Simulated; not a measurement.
**MnGeO₃: density-of-states calculation (part 2 of 2)**

MnGeO₃ (R-3, 10 atoms in the cell); DFT with r2SCAN, PAW plane waves, spin-polarised; cutoff 500 eV, 4×4×4 k-mesh, Fermi–Dirac smearing, collinear spins. The structure derives from an entry of the Crystallography Open Database. It belongs to a series of runs on one base structure; here: another self-consistent electronic state.

Geometry of the input (Å; fractional positions):
```
2.5175  1.4535  4.7940
-2.5175  1.4535  4.7940
0.0000  -2.9070  4.7940
Mn 0.3639  0.3639  0.3639
Mn 0.6361  0.6361  0.6361
Ge 0.1569  0.1569  0.1569
Ge 0.8431  0.8431  0.8431
O  0.5599  0.9582  0.2040
O  0.2040  0.5599  0.9582
O  0.9582  0.2040  0.5599
O  0.4401  0.0418  0.7960
O  0.7960  0.4401  0.0418
O  0.0418  0.7960  0.4401
```

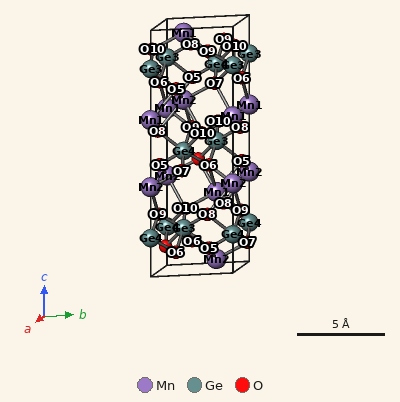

Figure 1. The structure as given in the input (ball-and-stick view of the cell 3 times as large as that of the calculation, set on its symmetry axes, seen slightly off an axis; atoms are numbered from 1 in the order of the input).

## Output, continued
```
SCF iter   1: F=-19828.497766 eV  HF=-19828.349020 eV  |F-HF|=1.49e-1  |Δ(HF+E_count)|=         —  Δρ=4.09e-3 (↑4.09e-3 ↓3.81e-3)  dr2=4.09e-3  dr2_τ=6.94e-3  dr2_m=7.36e-4  M=10.000 μB ∫|m|=10.009 μB  β_m=1.00  ethr=4.28e-6  ⟨swp⟩=2.0  Hψ=9926  notcnv=0
preconditioner: auto → Resta (q_TF=auto, 2.677 Å⁻¹)  ε∞=3.8  [insulator: Δε(μ)=1.619 eV  Ē_g=19.138 eV  σ=0.100 eV  W_gap=1.00  n_scr=34 (ndim 8)  ℏωp=32.0 eV  f_vac=0.034  D(μ)=0.00/eV (n_scr^D=0)  ε∞_Penn≈3.8]
spin=Collinear: Resta preconditioning applied to the charge; magnetization (m = ρ↑ − ρ↓) channel mixes plain (no charge-response kernel on spin).
SCF iter   2: F=-19828.502053 eV  HF=-19828.482988 eV  |F-HF|=1.91e-2  |Δ(HF+E_count)|=   1.34e-1  Δρ=2.89e-3 (↑2.89e-3 ↓2.67e-3)  dr2=2.01e-3  dr2_τ=1.26e-3  dr2_m=1.02e-4  M=10.000 μB ∫|m|=10.009 μB  β_m=1.00  ethr=4.28e-6  ⟨swp⟩=2.0  Hψ=3584  notcnv=0  κ⁻¹=1.0e0(r=1)
SCF iter   3: F=-19828.502924 eV  HF=-19828.501618 eV  |F-HF|=1.31e-3  |Δ(HF+E_count)|=   1.86e-2  Δρ=7.04e-4 (↑7.04e-4 ↓6.47e-4)  dr2=1.38e-4  dr2_τ=7.75e-5  dr2_m=6.89e-6  M=10.000 μB ∫|m|=10.010 μB  β_m=1.00  ethr=2.14e-6  ⟨swp⟩=2.0  Hψ=3187  notcnv=0  κ⁻¹=6.4e-2(r=2)
SCF iter   4: F=-19828.503002 eV  HF=-19828.502986 eV  |F-HF|=1.57e-5  |Δ(HF+E_count)|=   1.37e-3  Δρ=8.89e-5 (↑8.89e-5 ↓7.37e-5)  dr2=1.00e-5  dr2_τ=8.07e-7  dr2_m=3.06e-7  M=10.000 μB ∫|m|=10.010 μB  β_m=1.00  ethr=1.47e-7  ⟨swp⟩=2.0  Hψ=3159  notcnv=0  κ⁻¹=1.7e-3(r=3)
SCF iter   5: F=-19828.503140 eV  HF=-19828.503138 eV  |F-HF|=1.66e-6  |Δ(HF+E_count)|=   1.52e-4  Δρ=3.68e-5 (↑3.68e-5 ↓3.28e-5)  dr2=1.84e-6  dr2_τ=1.00e-7  dr2_m=7.83e-8  M=10.000 μB ∫|m|=10.010 μB  β_m=1.20  ethr=1.06e-8  ⟨swp⟩=2.0  Hψ=2978  notcnv=0
Mixer restart at iter 5: flushing history
spin-set hold released at iteration 5 (site moments contracting): the magnetisation degrees of freedom join the quasi-Newton model from the next iteration; the mixer history was flushed
SCF iter   6: F=-19828.503140 eV  HF=-19828.503139 eV  |F-HF|=1.10e-6  |Δ(HF+E_count)|=   9.04e-7  Δρ=2.56e-5 (↑2.56e-5 ↓2.46e-5)  dr2=1.09e-6  dr2_τ=3.99e-8  dr2_m=1.42e-8  M=10.000 μB ∫|m|=10.010 μB  β_m=1.20  ethr=1.96e-9  ⟨swp⟩=1.5  Hψ=1818  notcnv=0  κ⁻¹=1.0e0(r=1)
SCF iter   7: F=-19828.503140 eV  HF=-19828.503140 eV  |F-HF|=4.82e-7  |Δ(HF+E_count)|=   7.32e-7  Δρ=1.54e-5 (↑1.42e-5 ↓1.54e-5)  dr2=4.63e-7  dr2_τ=1.52e-8  dr2_m=7.01e-9  M=10.000 μB ∫|m|=10.010 μB  β_m=1.20  ethr=1.16e-9  ⟨swp⟩=1.6  Hψ=2074  notcnv=0  κ⁻¹=4.6e-1(r=2)
SCF iter   8: F=-19828.503140 eV  HF=-19828.503140 eV  |F-HF|=2.29e-8  |Δ(HF+E_count)|=   5.14e-7  Δρ=4.43e-6 (↑4.26e-6 ↓4.43e-6)  dr2=5.58e-8  dr2_τ=1.29e-9  dr2_m=3.31e-10  M=10.000 μB ∫|m|=10.010 μB  ethr=1.06e-10  ⟨swp⟩=6.4  Hψ=10464  notcnv=0
SCF 1 converged in 8 iterations: F = -19828.503140 eV  dr2 = 5.58e-8
  greatest PAW one-centre occupation: 1.006 electrons in one spin orbital (limit 2), on the Mn atom at site 1 (counted from 0), in its partial waves of l = 1
this state was not tested for a lower state beside it, because the mixer in use, unlike msr1, does not test its closes by its own steps (another_mixer; see scf.mixing.algorithm and scf.lower_state_search)
SCF converged after 8 iterations
Magnetization: 10.0000 μB (52.0000 up, 42.0000 down)
Absolute magnetization: 10.0067 μB (∫|ρ↑−ρ↓|, with the PAW one-centre terms)
Spin contamination: 0.0104 ħ² per cell (⟨S²⟩ above its minimum at these occupations)
Per-site moments (μB) at R_I (Å): [(4.147990237628016, 0.8658841667982528), (4.147990237628016, 0.8658841667982528), (0.013379857572682808, 0.7752404956898279), (0.013379857572682879, 0.7752404956898282), (0.06824165870154218, 0.7752404956898282), (0.06824165870154182, 0.7752404956898283), (0.06824165870154152, 0.7752404956898283), (0.06824165870154199, 0.7752404956898279), (0.06824165870154193, 0.775240495689828), (0.06824165870154157, 0.775240495689828)]
Free energy (F): -19828.503140 eV
Harris-Foulkes:  -19828.503140 eV  (|F-HF|=2.29e-8)
Internal energy: -19828.503075 eV  (E = F + TS)
E sigma→0 (E₀):  -19828.503108 eV
Entropy (-TS):   -0.000065 eV (-0.007 meV/atom)
Fermi energy:    11.690675 eV
--- Per-component energies (eV) ---
  E_band       = -844.913878
  E_kinetic    = 1885.710331
  E_local      = -10515.695952  (includes V_loc(G=0)·N_el)
  E_nonlocal   = 1656.564161
  E_hartree    = 4350.872363
  E_xc         = -791.488973
  E_vxc        = -1082.827212  (∫ρ·V_xc dr)
  E_paw        = -7685.196212  (= ΣΔE_a)
  E_vpaw       = -1559.751092  (= ΣTr[D̂ρ^β])
  E_aug_tail   = 0.006064  (compensation charges beyond the density's cutoff)
  E_vtau       = 69.337217  (kinetic-family band-sum trace: ∫τ·v_τ [+ j·A + Jᵃ·Aᵃ] dr)
  E_ewald      = -8726.345593
  E_core_change = -2.929263  (= ΣΔE_core)
  E_smearing   = -0.000065  (= −TS)
  E_closure    = 0.000000  (closes the sum)
  Σ components = -19828.503140   (vs F -19828.503140, Δ=0.00e0)
--- Forces (eV/Å), atoms counted from 1 ---
  atom   1  Mn     0.00000000    -0.00000000     0.15533874
  atom   2  Mn    -0.00000000     0.00000000    -0.15533874
  atom   3  Ge    -0.00000000    -0.00000000     0.02790262
  atom   4  Ge     0.00000000     0.00000000    -0.02790262
  atom   5  O      0.12129667    -0.08266400     0.06880784
  atom   6  O      0.01094079     0.14637800     0.06880784
  atom   7  O     -0.13223746    -0.06371399     0.06880784
  atom   8  O     -0.12129667     0.08266400    -0.06880784
  atom   9  O     -0.01094079    -0.14637800    -0.06880784
  atom  10  O      0.13223746     0.06371399    -0.06880784
  max |Σ_I F_I| component: 0.00e0 eV/Å
--- Stress (GPa, compression-positive) ---
       -1.367664       0.000001       0.000000
       -0.000001      -1.367664       0.000000
        0.000000       0.000000      -1.187687
  P = ⅓ Tr σ = -1.3077 GPa (-13.077 kbar)
--- Band table (eV; the first three rows and the last of 28) ---
  k-point 0 ↑: bands = ["-73.3594", "-73.3544", "-40.8760", "-40.8760", "-40.8699", "-40.8691", "-40.8483", "-40.8483", "-15.2313", "-15.2313", "-15.1235", "-15.1235", "-14.9491", "-14.9168", "-14.9168", "-14.8977", "-14.8935", "-14.8935", "-11.5258", "-9.3314", "-9.1489", "-9.1489", "-8.2735", "-8.2735", "0.2158", "1.7858", "3.4680", "3.5860", "3.5860", "4.1670", "4.1670", "6.2864", "6.4406", "6.4406", "6.5029", "6.5029", "6.5642", "7.3301", "7.3509", "7.3509", "7.9185", "7.9185", "8.7421", "9.1514", "9.1514", "9.1818", "9.1818", "9.7175", "10.3764", "10.3764", "10.6459", "10.6459", "12.3022", "16.0694", "17.0817", "17.8011", "19.9525", "19.9525", "20.3986", "20.3986", "20.6346", "20.8258"]
  k-point 1 ↑: bands = ["-73.3587", "-73.3550", "-40.8772", "-40.8765", "-40.8705", "-40.8663", "-40.8500", "-40.8472", "-15.2695", "-15.2466", "-15.1036", "-15.0807", "-14.9513", "-14.9374", "-14.9266", "-14.8956", "-14.8837", "-14.8805", "-11.2628", "-9.5821", "-9.3464", "-9.1044", "-8.3439", "-8.2373", "0.5994", "1.9188", "3.1128", "3.5266", "3.9201", "4.1910", "5.0516", "5.6341", "6.1197", "6.2708", "6.4412", "6.6782", "7.0128", "7.0286", "7.1750", "7.5298", "7.5808", "7.8410", "8.7167", "8.8414", "8.9695", "9.2046", "9.3627", "9.6158", "10.2156", "10.3156", "10.5147", "10.6652", "13.7042", "15.9120", "17.2438", "17.9925", "18.5756", "19.2028", "20.4084", "20.6383", "20.9421", "21.3824"]
  k-point 2 ↑: bands = ["-73.3577", "-73.3560", "-40.8782", "-40.8761", "-40.8724", "-40.8623", "-40.8527", "-40.8462", "-15.2954", "-15.2589", "-15.0853", "-15.0478", "-14.9581", "-14.9552", "-14.9293", "-14.8955", "-14.8770", "-14.8716", "-10.7533", "-10.2253", "-9.4120", "-8.9814", "-8.4573", "-8.2187", "1.0481", "2.1030", "2.8945", "3.6956", "4.4132", "4.4300", "4.6105", "5.3205", "5.9687", "6.2123", "6.2524", "6.7708", "7.0119", "7.0179", "7.2288", "7.3877", "7.6132", "7.8614", "8.5936", "8.7757", "8.8848", "9.1360", "9.3438", "9.5758", "10.1014", "10.3592", "10.5371", "10.5782", "15.4629", "15.5664", "16.5992", "17.4016", "18.6489", "19.0724", "20.5220", "20.5381", "21.2745", "21.3660"]
  k-point 13 ↓: bands = ["-66.9112", "-66.9051", "-34.4703", "-34.4703", "-34.4584", "-34.4533", "-34.4333", "-34.4333", "-15.2113", "-15.2113", "-15.1071", "-15.1071", "-14.9368", "-14.9042", "-14.9042", "-14.8869", "-14.8802", "-14.8802", "-11.1888", "-9.5124", "-9.0431", "-9.0431", "-8.0658", "-8.0658", "0.2535", "3.1457", "3.7940", "3.9696", "3.9696", "4.6807", "4.6807", "5.9269", "6.4760", "6.8782", "6.8782", "7.2162", "7.2162", "7.3292", "7.9796", "7.9796", "8.1799", "8.1799", "14.1941", "14.3727", "14.3727", "14.4209", "14.8189", "14.8189", "15.3365", "15.3560", "15.3560", "15.7018", "15.7018", "16.1417", "16.8564", "19.4356", "20.7955", "21.3090", "21.3090", "21.4941", "21.4941", "22.5804"]
--- Löwdin populations: 10 sites ---
  site symbol       q [e]    m [muB]
     0     Mn     13.6606     4.6892
     1     Mn     13.6606     4.6892
     2     Ge     12.4891     0.0248
     3     Ge     12.4891     0.0248
     4      O      6.8729     0.0878
     5      O      6.8729     0.0878
     6      O      6.8729     0.0878
     7      O      6.8729     0.0878
     8      O      6.8729     0.0878
     9      O      6.8729     0.0878
  spilling = 0.004930 (of n_electrons = 94.000000)
--- Bader charges: 10 sites ---
  site symbol  charge [e]  shift [e]    m [muB]
     0     Mn      1.5249     0.0005     4.6124
     1     Mn      1.5249     0.0005     4.6124
     2     Ge      2.5082     0.0210     0.0268
     3     Ge      2.5082     0.0210     0.0268
     4      O     -1.3444     0.0072     0.1203
     5      O     -1.3444     0.0072     0.1203
     6      O     -1.3444     0.0072     0.1203
     7      O     -1.3444     0.0072     0.1203
     8      O     -1.3444     0.0072     0.1203
     9      O     -1.3444     0.0072     0.1203
  estimated error of the sums over rays = 7.3e-4 e
```

## Results in brief

| quantity | value |
| --- | --- |
| outcome | converged |
| space group (tolerance 0.01 Å) | R-3 (148) |
| electrons treated | 94 |
| free energy | −19828.5031 eV |
| Fermi energy | 11.691 eV |
| net moment of the cell | 10.00 μB |
| integrated absolute moment | 10.01 μB |
| pressure | −1.31 GPa |
| electronic character | gap of 1.61 eV |
| largest force (length of the vector) | 0.162 eV/Å |
| hardware | 2 threads of Arm Neoverse V2, 128 GiB of memory available, shared host |
| wall time | 57 s (CPU time 2 min) |
| peak memory | 0.92 GiB |

Warnings of the run: no lower state was ruled out; the structure was made exactly symmetric. This electronic state lies 11 meV per atom above the lowest one found.
